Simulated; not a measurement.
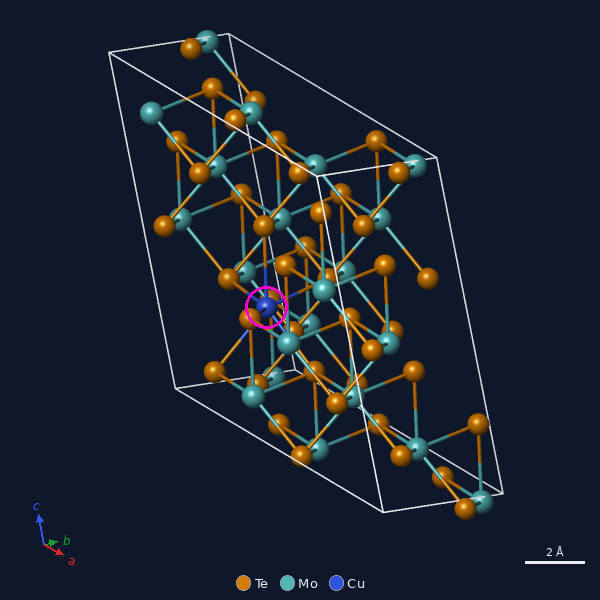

Ball-and-stick drawing of the structure, looking from a general direction. The lines enclose the supercell; boundary atoms appear with their images. The host is Te₂Mo, in a cell of 48 sites, and the cell is neutral. A ring marks the defect's site.

Describe the defect.

Answer. An interstitial copper atom. It is bonded to six Te in a distorted trigonal prismatic arrangement at about 2.8 Å.

The initial geometry was a structure listed in the Materials Project, repeated into a supercell with a point defect put in. Earlier steps of the study, as a rule a relaxation of our own, may have changed the cell and positions, so they can lie some per cent off the listed ones. It was set up as input for a calculation with the program.

Timing: the PBE+D3(BJ) relaxation behind this was stopped at its time limit after 20 min of wall time on 4 threads of Intel Xeon Platinum 8259CL (Skylake/Cascade Lake). Shared machine; development build.
